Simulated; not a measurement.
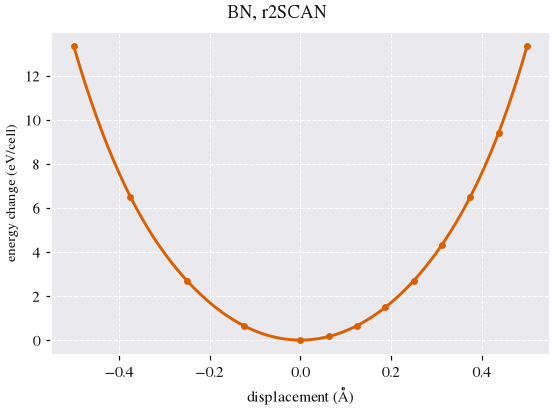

Plotted: energy change against displacement for BN, space group P6_3/mmc (No. 194).

Structure:
```yaml
crystal:
  lattice:
    - [2.50399, 0.00000, 0.00000]
    - [-1.25200, 2.16852, 0.00000]
    - [0.00000, 0.00000, 6.66120]
  atoms:
    - { symbol: B, position: [0.33333, 0.66667, 0.25000] }
    - { symbol: B, position: [0.66667, 0.33333, 0.75000] }
    - { symbol: N, position: [0.33333, 0.66667, 0.75000] }
    - { symbol: N, position: [0.66667, 0.33333, 0.25000] }
```

How it was computed, with an electronic-structure code: all atoms of one element of a crystal moved along a line, all else fixed, by plane-wave density functional theory with PAW datasets, free energies less that of the undisturbed cell; scalar-relativistic. Level: r2SCAN, no spin polarisation.

- wave cutoff: 500 eV
- k mesh: 12×12×4
- occupations: Gaussian
- smearing width: 0.05 eV
- k shift: (0, 0, 0) (mesh steps)
- start: as given
- moved element: N
- direction: (−0.866, −0.5, 0) (Cartesian unit vector)

The points at displacement −0.375, −0.125, 0.25 and 0.5 follow from computed ones by symmetry.

Q: Is the given structure stable along this path?

A: Yes: the energy rises on both sides of the starting structure, which is therefore a minimum along this path.

Q: What does the calculation give for the harmonic force constant k (E = k x²/2 near the start)?

A: 83.4 eV/Å².

Note: atoms far too close at some points of the scan; reference crystal is not relaxed.

The computed values:

| displacement (Å) | energy change (eV/cell) |
| --- | --- |
| −0.5000 | 13.3 |
| −0.3750 | 6.5 |
| −0.2500 | 2.7 |
| −0.1250 | 0.7 |
| 0.0000 | 0.0 |
| 0.0625 | 0.2 |
| 0.1250 | 0.7 |
| 0.1875 | 1.5 |
| 0.2500 | 2.7 |
| 0.3125 | 4.3 |
| 0.3750 | 6.5 |
| 0.4375 | 9.4 |
| 0.5000 | 13.3 |

Time and hardware: 9 of the runs behind this (r2SCAN single point; inputs of 4 atoms) needed 8.9 to 29 s of wall time each (median 26 s), on one thread of Intel Xeon at 2.5 GHz (Skylake/Cascade Lake). Launch command: `dft run input.yaml --threads 1 --pin off --max-ram 2560MiB --backend cpu --events-out ev --progress --plain --runs-dir out`. The hosts were shared with other jobs. The program was a development build.
